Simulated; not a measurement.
## Geometry relaxation of Si₈C₇ (charge +1) (part 2 of 2)

The same run, continued: Si₈C₇ (defect cell, 15 atoms in the cell, total charge +1); DFT PBE, scalar-relativistic, plane waves, PAW, spin-polarised; cutoff 420 eV, 2×2×2 k-mesh, Gaussian smearing of 0.01 eV, collinear spins. The structure derives from a Materials Project entry. It belongs to a series of runs on one base structure; here: C vacancy (site b), charge +1, atoms relaxed at the host's cell.

Geometry of the input (Å; fractional positions):
```
0.0000  0.0000  -5.0743
3.0919  -5.3554  0.0000
-6.1839  0.0000  0.0000
Si 0.5055  0.1667  0.3333
Si 0.5005  0.6668  0.3335
Si 0.5005  0.1665  0.8332
Si 0.5005  0.6668  0.8332
Si -0.0006  0.3336  0.1664
Si -0.0006  0.8328  0.1664
Si -0.0006  0.3336  0.6672
Si -0.0009  0.8333  0.6667
C  0.1250  0.6681  0.3362
C  0.1250  0.1638  0.8319
C  0.1250  0.6681  0.8319
C  0.6237  0.3351  0.1649
C  0.6237  0.8298  0.1649
C  0.6237  0.3351  0.6702
C  0.6250  0.8333  0.6667
```

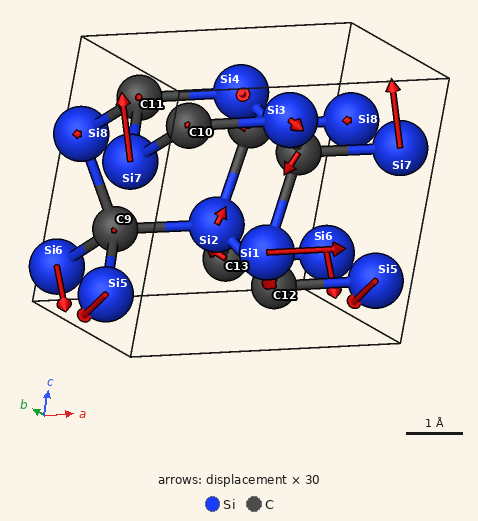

*The starting structure with the displacements as red arrows, magnified 30 times (ball-and-stick view of the cell of the calculation, seen slightly off an axis).*

After 4 geometry steps the energy has fallen by 6.2 meV per atom. Largest force component: 0.75 eV/Å at the start, 0.015 eV/Å at the end. The atom that moves furthest is Si1 (0.050 Å). Largest moves by element: Si 0.050 Å, C 0.017 Å. The lattice vectors keep their values. Among the contacts that change: Si1–C12 1.901 → 1.870 Å, Si5–C10 1.901 → 1.881 Å, Si2–C15 1.893 → 1.877 Å, Si2–C9 1.905 → 1.914 Å. Among the angles that change: Si5–C10–Si7 108.5° → 106.3°. (Atoms are counted from 1 in the order of the input.)

```
SCF converged after 7 iterations
Magnetization: 0.2500 μB (29.6250 up, 29.3750 down)
Absolute magnetization: 0.2752 μB (∫|ρ↑−ρ↓|, with the PAW one-centre terms)
Spin contamination: 0.0005 ħ² per cell (⟨S²⟩ above its minimum at these occupations)
Per-site moments (μB) at R_I (Å): [(-0.00029146634227289643, 0.7712074380038514), (0.000417849728802187, 0.7742376238062636), (0.00041784972880222715, 0.7742376238062642), (0.00041784972880217045, 0.7742376238062636), (0.015875501281880575, 0.7760776051241665), (0.015875501281880547, 0.776077605124166), (0.01587550128188052, 0.7760776051241657), (0.00044982096384303666, 0.7776476689490972), (0.003011891494973639, 0.776077605124166), (0.003011891494973662, 0.7760776051241657), (0.003011891494973592, 0.7760776051241663), (0.004638893180272898, 0.7712074380038514), (0.0046388931802728885, 0.7712074380038516), (0.004638893180272927, 0.7712074380038519), (-5.521104734900882e-5, 0.7742376238062636)]
Free energy (F): -6852.458629 eV
Harris-Foulkes:  -6852.458629 eV  (|F-HF|=1.27e-11)
Internal energy: -6852.457665 eV  (E = F + TS)
E sigma→0 (E₀):  -6852.458147 eV
Entropy (-TS):   -0.000964 eV (-0.064 meV/atom)
Fermi energy:    9.592708 eV
--- Per-component energies (eV) ---
  E_band       = 175.980317
  E_kinetic    = 963.894033
  E_local      = -880.669537  (includes V_loc(G=0)·N_el)
  E_nonlocal   = 382.975786
  E_hartree    = 283.873931
  E_xc         = -778.941984
  E_vxc        = -793.131737  (∫ρ·V_xc dr)
  E_paw        = -4795.185298  (= ΣΔE_a)
  E_vpaw       = -64.836229  (= ΣTr[D̂ρ^β])
  E_aug_tail   = 0.000094  (compensation charges beyond the density's cutoff)
  E_ewald      = -2028.404690
  E_smearing   = -0.000964  (= −TS)
  E_closure    = 0.000000  (closes the sum)
  E_deformation_potential = 17.074853  (in the stress; not in F)
  Σ components = -6852.458629   (vs F -6852.458629, Δ=0.00e0)
--- Forces (eV/Å), atoms counted from 1 ---
  atom   1  Si    -0.00000000     0.00000000    -0.00869377
  atom   2  Si    -0.00341001    -0.00196877    -0.00016792
  atom   3  Si    -0.00000000     0.00393754    -0.00016792
  atom   4  Si     0.00341001    -0.00196877    -0.00016792
  atom   5  Si    -0.00448389     0.00258878     0.01410969
  atom   6  Si     0.00000000    -0.00517755     0.01410969
  atom   7  Si     0.00448389     0.00258878     0.01410969
  atom   8  Si     0.00000000     0.00000000    -0.01516561
  atom   9  C      0.00389215     0.00224713    -0.00266788
  atom  10  C      0.00000000    -0.00449427    -0.00266788
  atom  11  C     -0.00389215     0.00224713    -0.00266788
  atom  12  C     -0.00859192     0.00496054    -0.00258166
  atom  13  C      0.00000000    -0.00992109    -0.00258166
  atom  14  C      0.00859192     0.00496054    -0.00258166
  atom  15  C      0.00000000     0.00000000    -0.00221329
  max |Σ_I F_I| component: 3.99e-6 eV/Å
--- Charged-cell corrections in eV (Makov–Payne, q = +1.000 e, ε = [10.215, 10.215, 11.384]) ---
  F (periodic)     = -6852.458629  (uncorrected; the corrections below are reported, never added to it)
  E_corr1          = +0.348764  (monopole, q²α_M/2ε̄L, of the cell on which ε is isotropic)
  F Makov-Payne    = -6852.109864  (F + E_corr1; no measured alignment; for a localised charge, not one spread in a band: unchecked)
  no potential alignment in this run, which stands beside a crystal: run the host's input off dft write-host-input, and read the two finished runs by dft place-levels (neither reads a slab, a wire or a sheet, whose cell leaves a vacuum)
--- Band table (eV; the first three rows and the last of 8) ---
  k-point 0 ↑: bands = ["-6.2889", "-3.2810", "-3.2810", "-3.1870", "-2.4631", "-1.8248", "-1.8248", "0.3891", "0.6955", "1.4686", "1.4686", "2.1781", "3.0811", "3.0811", "3.6207", "3.6207", "4.3375", "5.6159", "5.7056", "5.7056", "5.8394", "6.0908", "6.0908", "7.2444", "7.4792", "7.4792", "7.6673", "8.4211", "8.4211", "10.3286", "11.8961", "11.8961", "11.9680", "12.7575", "12.7575", "13.3648", "13.3648", "13.8190", "14.5861", "15.6109", "15.6109", "15.7460", "16.0712", "16.0712", "16.1113"]
  k-point 1 ↑: bands = ["-5.4418", "-5.0925", "-3.5573", "-3.2442", "-2.2077", "-1.8013", "-1.4611", "1.2811", "1.4215", "1.9353", "2.0506", "2.2016", "3.3566", "3.5028", "3.7630", "3.9028", "4.2095", "4.3200", "4.3533", "5.1800", "5.9780", "6.0116", "6.2768", "6.3981", "6.9025", "7.0746", "7.8566", "8.1824", "8.2344", "9.5897", "10.7143", "11.8858", "12.5470", "12.5672", "13.1431", "13.3320", "14.7728", "15.4511", "15.8846", "15.9913", "16.2456", "16.6190", "16.6451", "16.8792", "16.9294"]
  k-point 2 ↑: bands = ["-5.3584", "-4.9154", "-2.5152", "-2.5152", "-2.4188", "-2.4188", "-2.3659", "0.4726", "0.7323", "0.7323", "0.8612", "1.4948", "1.4948", "3.0003", "4.8916", "5.5532", "6.3676", "6.3676", "6.4257", "6.5087", "6.5161", "6.5161", "6.6097", "6.6097", "7.3531", "7.3531", "7.3590", "8.0834", "8.0834", "11.1128", "12.0155", "12.0155", "12.2635", "12.3656", "12.3656", "12.9384", "12.9384", "13.3223", "14.2590", "14.2681", "14.2681", "14.6544", "14.6544", "14.6892", "14.8519"]
  k-point 3 ↓: bands = ["-4.3806", "-4.3257", "-4.2571", "-3.6632", "-2.6935", "-2.6014", "-2.5456", "0.5158", "1.8106", "1.9134", "2.5480", "2.7515", "3.7946", "4.0293", "4.1805", "4.3188", "4.3803", "4.7074", "5.1614", "5.9795", "6.0036", "6.3430", "6.5545", "6.8563", "6.9152", "7.0446", "7.1737", "7.2071", "7.7443", "9.4746", "10.9051", "11.8452", "13.4629", "13.5717", "13.6679", "13.7711", "13.8787", "14.1083", "14.2231", "15.3760", "15.8847", "15.9919", "16.0185", "16.1707", "16.4234"]
--- Relaxed structure (5 steps of the walk, 5 accepted, 0 SCFs on fresh bases) ---
  F+E_penalty+E_count = -6852.45862882 eV   max|allowed force component| = 1.517e-2 eV/Å
  atoms:
    - { symbol: Si, position: [0.5153885273050455, 0.16666666666666669, 0.33333333333333326] }
    - { symbol: Si, position: [0.5017094604662464, 0.6678023879599775, 0.33560477591995497] }
    - { symbol: Si, position: [0.5017094604662464, 0.164395224080045, 0.8321976120400222] }
    - { symbol: Si, position: [0.5017094604662464, 0.6678023879599775, 0.8321976120400225] }
    - { symbol: Si, position: [-0.0016595213687051003, 0.33766576400349124, 0.1623342359965087] }
    - { symbol: Si, position: [-0.0016595213687050996, 0.8246684719930175, 0.16233423599650876] }
    - { symbol: Si, position: [-0.0016595213687050996, 0.3376657640034913, 0.6753315280069826] }
    - { symbol: Si, position: [-0.002090373452946105, 0.8333333333333333, 0.6666666666666665] }
    - { symbol: C, position: [0.12453561060647779, 0.6678618733774309, 0.3357237467548617] }
    - { symbol: C, position: [0.12453561060647779, 0.16427625324513823, 0.832138126622569] }
    - { symbol: C, position: [0.12453561060647779, 0.6678618733774309, 0.832138126622569] }
    - { symbol: C, position: [0.6217505455332415, 0.33378776923013126, 0.16621223076986869] }
    - { symbol: C, position: [0.6217505455332415, 0.8324244615397376, 0.16621223076986885] }
    - { symbol: C, position: [0.6217505455332415, 0.33378776923013126, 0.6675755384602626] }
    - { symbol: C, position: [0.6231118532361188, 0.8333333333333333, 0.6666666666666665] }
--- Löwdin populations: 15 sites ---
  site symbol       q [e]    m [muB]
     0     Si      2.9990    -0.0080
     1     Si      2.8713     0.0020
     2     Si      2.8713     0.0020
     3     Si      2.8713     0.0020
     4     Si      3.1498     0.0697
     5     Si      3.1498     0.0697
     6     Si      3.1498     0.0697
     7     Si      2.8674     0.0042
     8      C      4.9182     0.0036
     9      C      4.9182     0.0036
    10      C      4.9182     0.0036
    11      C      4.9230     0.0064
    12      C      4.9230     0.0064
    13      C      4.9230     0.0064
    14      C      4.9638     0.0003
  spilling = 0.009881 (of n_electrons = 59.000000)
```

File populations.tsv
```
# site	symbol	l	j	q_up	q_dn
# orbitals = lowdin
# n_electrons = 59.000000
# spilling = 0.009881
0	Si	0_3S	-	0.491816	0.493529
0	Si	1_3P	-	1.003687	1.010000
1	Si	0_3S	-	0.450683	0.450708
1	Si	1_3P	-	0.985994	0.983941
2	Si	0_3S	-	0.450683	0.450708
2	Si	1_3P	-	0.985994	0.983941
3	Si	0_3S	-	0.450683	0.450708
3	Si	1_3P	-	0.985994	0.983941
4	Si	0_3S	-	0.533497	0.511680
4	Si	1_3P	-	1.076232	1.028368
5	Si	0_3S	-	0.533497	0.511680
5	Si	1_3P	-	1.076232	1.028368
6	Si	0_3S	-	0.533497	0.511680
6	Si	1_3P	-	1.076232	1.028368
7	Si	0_3S	-	0.448684	0.447899
7	Si	1_3P	-	0.987102	0.983690
8	C	0_2S	-	0.586012	0.580649
8	C	1_2P	-	1.874897	1.876662
9	C	0_2S	-	0.586012	0.580649
9	C	1_2P	-	1.874897	1.876662
10	C	0_2S	-	0.586012	0.580649
10	C	1_2P	-	1.874897	1.876662
11	C	0_2S	-	0.579055	0.577446
11	C	1_2P	-	1.885629	1.880831
12	C	0_2S	-	0.579055	0.577446
12	C	1_2P	-	1.885629	1.880831
13	C	0_2S	-	0.579055	0.577446
13	C	1_2P	-	1.885629	1.880831
14	C	0_2S	-	0.573592	0.573583
14	C	1_2P	-	1.908462	1.908128
```

Trajectory as extended XYZ (Å, eV, eV/Å), 5 frames, from step=1 to step=5
```
15
Lattice="0.0000 0.0000 -5.0743 3.0919 -5.3554 0.0000 -6.1839 0.0000 0.0000" Properties=species:S:1:pos:R:3:forces:R:3 step=1 energy=-6852.36566
Si   -1.5460   -0.8926   -2.5650    0.0000   0.0000  -0.5633
Si   -0.0008   -3.5707   -2.5398   -0.4053  -0.2340  -0.2970
Si   -4.6379   -0.8917   -2.5398    0.0000   0.4680  -0.2970
Si   -3.0912   -3.5707   -2.5398    0.4053  -0.2340  -0.2970
Si    0.0027   -1.7867    0.0029    0.6529  -0.3770  -0.0071
Si    1.5460   -4.4598    0.0029    0.0000   0.7539  -0.0071
Si   -3.0946   -1.7867    0.0029   -0.6529  -0.3770  -0.0071
Si   -1.5460   -4.4628    0.0046    0.0000   0.0000   0.0517
C    -0.0133   -3.5779   -0.6343    0.1523   0.0879   0.1077
C    -4.6379   -0.8772   -0.6343    0.0000  -0.1759   0.1077
C    -3.0786   -3.5779   -0.6343   -0.1523   0.0879   0.1077
C     0.0163   -1.7946   -3.1646   -0.5059   0.2921   0.2819
C     1.5460   -4.4440   -3.1646    0.0000  -0.5842   0.2819
C    -3.1083   -1.7946   -3.1646    0.5059   0.2921   0.2819
C    -1.5460   -4.4628   -3.1713    0.0000   0.0000   0.2552
15
Lattice="0.0000 0.0000 -5.0743 3.0919 -5.3554 0.0000 -6.1839 0.0000 0.0000" Properties=species:S:1:pos:R:3:forces:R:3 step=2 energy=-6852.44359
Si   -1.5460   -0.8926   -2.5814    0.0000   0.0000  -0.1761
Si   -0.0104   -3.5763   -2.5486   -0.0646  -0.0373  -0.0433
Si   -4.6379   -0.8806   -2.5486    0.0000   0.0746  -0.0433
Si   -3.0815   -3.5763   -2.5486    0.0646  -0.0373  -0.0433
Si    0.0405   -1.8085    0.0167    0.0860  -0.0496  -0.1784
Si    1.5460   -4.4160    0.0167    0.0000   0.0993  -0.1784
Si   -3.1325   -1.8085    0.0167   -0.0860  -0.0496  -0.1784
Si   -1.5460   -4.4628    0.0004    0.0000   0.0000   0.0117
C    -0.0155   -3.5792   -0.6425    0.1602   0.0925   0.2066
C    -4.6379   -0.8746   -0.6425    0.0000  -0.1849   0.2066
C    -3.0764   -3.5792   -0.6425   -0.1602   0.0925   0.2066
C     0.0110   -1.7915   -3.1521   -0.2646   0.1528   0.0015
C     1.5460   -4.4501   -3.1521    0.0000  -0.3055   0.0015
C    -3.1029   -1.7915   -3.1521    0.2646   0.1528   0.0015
C    -1.5460   -4.4628   -3.1785    0.0000   0.0000   0.2055
15
Lattice="0.0000 0.0000 -5.0743 3.0919 -5.3554 0.0000 -6.1839 0.0000 0.0000" Properties=species:S:1:pos:R:3:forces:R:3 step=3 energy=-6852.45656
Si   -1.5460   -0.8926   -2.5924    0.0000   0.0000  -0.0880
Si   -0.0103   -3.5762   -2.5478   -0.0100  -0.0058  -0.0304
Si   -4.6379   -0.8807   -2.5478    0.0000   0.0116  -0.0304
Si   -3.0817   -3.5762   -2.5478    0.0100  -0.0058  -0.0304
Si    0.0435   -1.8102    0.0113   -0.0055   0.0032  -0.0554
Si    1.5460   -4.4126    0.0113    0.0000  -0.0064  -0.0554
Si   -3.1354   -1.8102    0.0113    0.0055   0.0032  -0.0554
Si   -1.5460   -4.4628    0.0081    0.0000   0.0000  -0.0292
C    -0.0125   -3.5775   -0.6368    0.0498   0.0287   0.0748
C    -4.6379   -0.8781   -0.6368    0.0000  -0.0574   0.0748
C    -3.0794   -3.5775   -0.6368   -0.0498   0.0287   0.0748
C     0.0041   -1.7875   -3.1560   -0.0524   0.0302   0.0307
C     1.5460   -4.4580   -3.1560    0.0000  -0.0605   0.0307
C    -3.0961   -1.7875   -3.1560    0.0524   0.0302   0.0307
C    -1.5460   -4.4628   -3.1671    0.0000   0.0000   0.0584
15
Lattice="0.0000 0.0000 -5.0743 3.0919 -5.3554 0.0000 -6.1839 0.0000 0.0000" Properties=species:S:1:pos:R:3:forces:R:3 step=4 energy=-6852.45815
Si   -1.5460   -0.8926   -2.6004    0.0000   0.0000  -0.0533
Si   -0.0102   -3.5761   -2.5480   -0.0019  -0.0011   0.0083
Si   -4.6379   -0.8808   -2.5480    0.0000   0.0022   0.0083
Si   -3.0818   -3.5761   -2.5480    0.0019  -0.0011   0.0083
Si    0.0419   -1.8093    0.0085   -0.0149   0.0086   0.0186
Si    1.5460   -4.4144    0.0085    0.0000  -0.0172   0.0186
Si   -3.1338   -1.8093    0.0085    0.0149   0.0086   0.0186
Si   -1.5460   -4.4628    0.0088    0.0000   0.0000   0.0009
C    -0.0108   -3.5765   -0.6332   -0.0024  -0.0014  -0.0087
C    -4.6379   -0.8801   -0.6332    0.0000   0.0027  -0.0087
C    -3.0811   -3.5765   -0.6332    0.0024  -0.0014  -0.0087
C     0.0027   -1.7867   -3.1556   -0.0012   0.0007   0.0019
C     1.5460   -4.4597   -3.1556    0.0000  -0.0014   0.0019
C    -3.0946   -1.7867   -3.1556    0.0012   0.0007   0.0019
C    -1.5460   -4.4628   -3.1630    0.0000   0.0000  -0.0079
15
Lattice="0.0000 0.0000 -5.0743 3.0919 -5.3554 0.0000 -6.1839 0.0000 0.0000" Properties=species:S:1:pos:R:3:forces:R:3 step=5 energy=-6852.45863
Si   -1.5460   -0.8926   -2.6152    0.0000   0.0000  -0.0087
Si   -0.0105   -3.5763   -2.5458   -0.0034  -0.0020  -0.0002
Si   -4.6379   -0.8804   -2.5458    0.0000   0.0039  -0.0002
Si   -3.0814   -3.5763   -2.5458    0.0034  -0.0020  -0.0002
Si    0.0402   -1.8083    0.0084   -0.0045   0.0026   0.0141
Si    1.5460   -4.4164    0.0084    0.0000  -0.0052   0.0141
Si   -3.1321   -1.8083    0.0084    0.0045   0.0026   0.0141
Si   -1.5460   -4.4628    0.0106    0.0000   0.0000  -0.0152
C    -0.0111   -3.5767   -0.6319    0.0039   0.0022  -0.0027
C    -4.6379   -0.8798   -0.6319    0.0000  -0.0045  -0.0027
C    -3.0808   -3.5767   -0.6319   -0.0039   0.0022  -0.0027
C     0.0042   -1.7876   -3.1549   -0.0086   0.0050  -0.0026
C     1.5460   -4.4580   -3.1549    0.0000  -0.0099  -0.0026
C    -3.0962   -1.7876   -3.1549    0.0086   0.0050  -0.0026
C    -1.5460   -4.4628   -3.1619    0.0000   0.0000  -0.0022
```

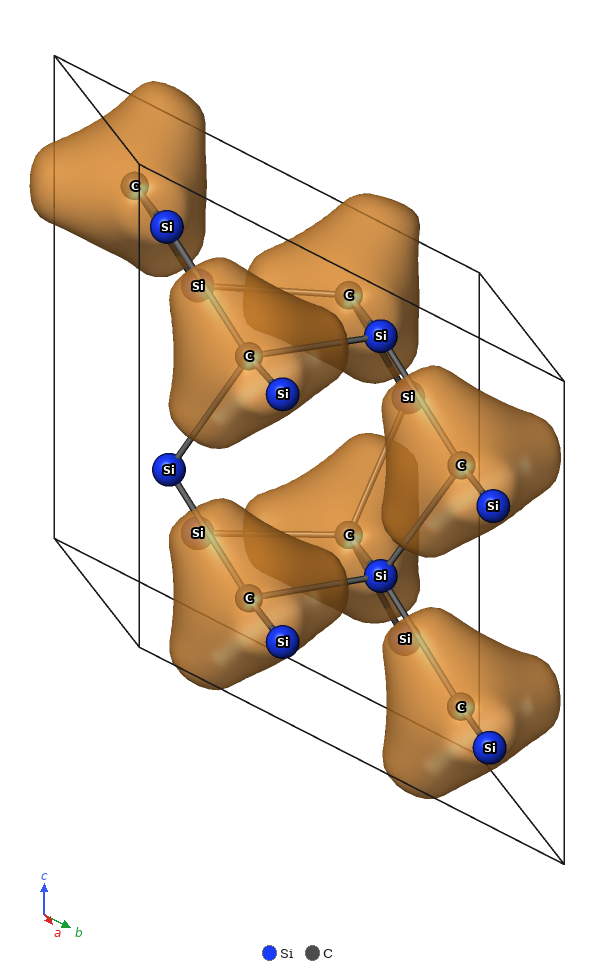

*Isosurface of the valence pseudo-density at 0.5 e/Å³ (orange), seen slightly off an axis. Sticks mark near contacts. The outline is the calculation cell.*

At this value the density breaks into separate islands; it holds about 50 % of the electrons treated as valence. On the grid the lowest density along these lines, outside the cores, is 0.72 e/Å³ (Si–C, 1.87 Å) and 0.66 e/Å³ (Si–C, 1.91 Å). The fields are those of the smooth PAW valence density.

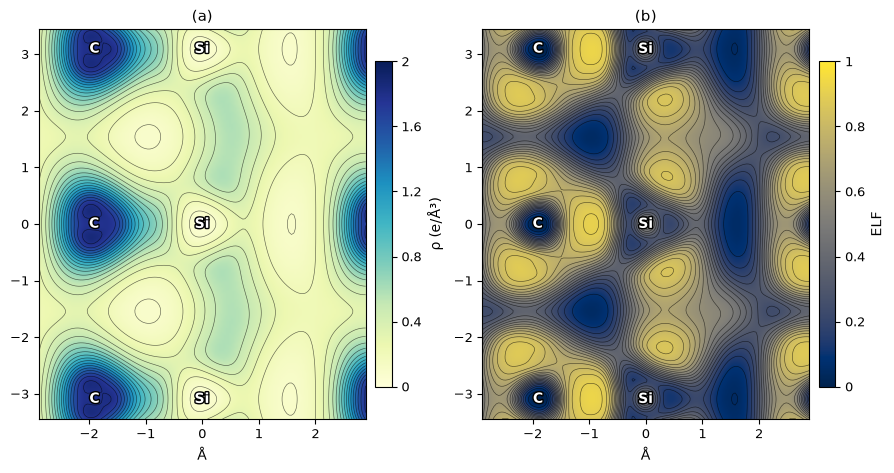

*(a) valence electron density; (b) ELF on the (010) plane of the calculation cell.*

The section cuts through Si and C sites. Si–C (1.91 Å): ρ is about 0.82 e/Å³ halfway; the ELF peaks at about 0.90 between the atoms, which marks a covalent bond. Away from the nuclei the density in this plane falls to 0.09 e/Å³ at its lowest.

Results in brief

| quantity | value |
| --- | --- |
| outcome | converged |
| electrons treated | 59 |
| free energy | −6852.4586 eV |
| Fermi energy | 9.593 eV |
| gap on the k-point mesh | none (metallic) |
| net moment of the cell | 0.25 μB |
| integrated absolute moment | 0.28 μB |
| final volume | 168.05 Å³ |
| largest force (length of the vector) at the end | 0.015 eV/Å |
| wall time | 4 s (CPU time 13 s) |
| peak memory | 0.54 GiB |

Remarks

The k-point mesh may be coarse for a cell of this size, so the results may not be converged.

Hardware used: 4 threads of Intel Xeon Gold 6455B (Sapphire Rapids). The machine was shared with other jobs. The program was a development build.
